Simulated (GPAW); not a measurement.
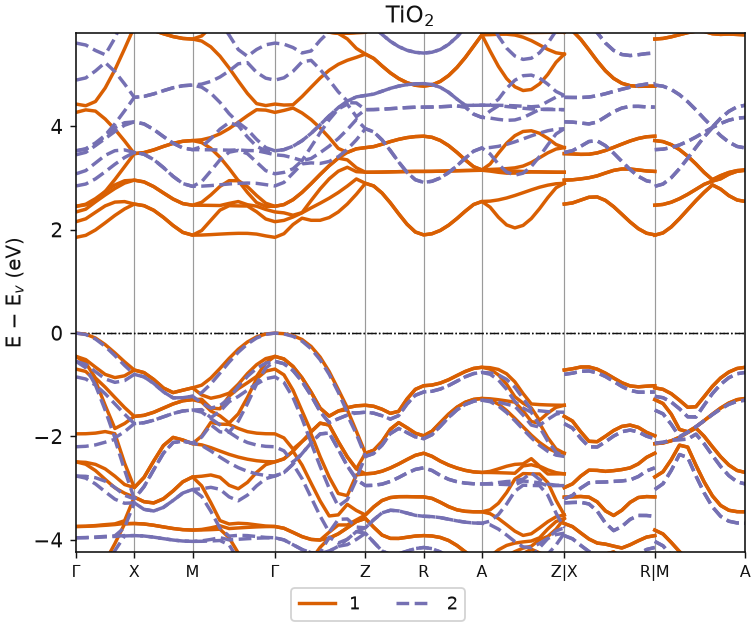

Band structures of rutile TiO₂, space group P4_2/mnm, 6 atoms in the cell (a = 4.600 Å, c = 2.959 Å (tetragonal axes)), by two methods on the same cell. Each is counted from its own valence-band top.

Which curve is which? The methods: r2SCAN+U (3.5 eV), vdW-DF2.

1 is vdW-DF2; 2 is r2SCAN+U (3.5 eV). vdW-DF2 gives a gap of 1.85 eV along the path and r2SCAN+U (3.5 eV) gives a gap of 2.84 eV along the path.

Settings. vdW-DF2: GPAW PAW data sets (gpaw-data 1.2.1), no spin polarisation, no spin-orbit coupling, 4×4×6 k mesh, 800 eV cutoff, Fermi-Dirac smearing of 0.05 eV (GPAW 26.7.0). r2SCAN+U (3.5 eV): Ti d U = 3.5 eV, GPAW PAW data sets (gpaw-data 1.2.1), no spin polarisation, no spin-orbit coupling, 4×4×6 k mesh, 800 eV cutoff, Fermi-Dirac smearing of 0.05 eV (GPAW 26.7.0).

Bands are joined in order of energy. The k mesh is coarse. The PAW data sets were made with another functional. The cell is a database's computed one. LDA, GGA and most meta-GGA functionals understate gaps.

Wall times with 6 atoms in the input: vdW-DF2 band structure, 2.2 min on one thread of Intel Xeon Platinum 8488C (Sapphire Rapids); r2SCAN+U band structure, 7.8 min on one thread of Arm Neoverse V1. The times give a sense of scale, and aren't a controlled comparison. The hosts were shared with other jobs, which can slow a run.
